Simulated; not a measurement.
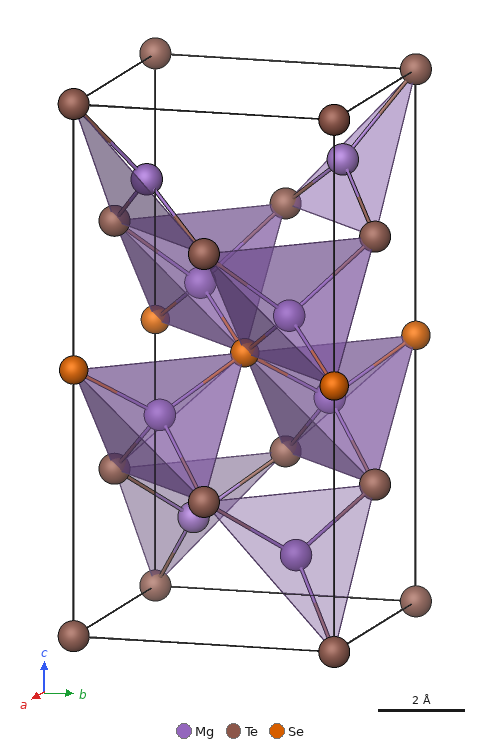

Drawn in the polyhedral manner and seen slightly off an axis. Lines trace the edges of the conventional unit cell.

The box has a = 6.39 Å, b = 6.39 Å, c = 12.70 Å, α = 90.00°, β = 90.00°, γ = 90.00°.

The composition is Mg8Te5Se2.

> Name the space group.

P-42m (No. 111).

> What are the neighbours of Se?

Each Se has four Mg in a distorted tetrahedral arrangement at about 2.6 Å.

> Is the bonded network molecular, chain-like, layered or three-dimensional?

The bonds build a three-dimensional framework.

The structure was taken from a structure listed in the Materials Project. Later steps of the study changed the cell or its atoms. An electronic-structure calculation with the program was run on it.

The PBE path search behind this (15 atoms in its input) took 20 min of wall time on 4 threads of Arm Neoverse V2, with a peak memory of 4.2 GiB. The host was shared, and the program was a development build.
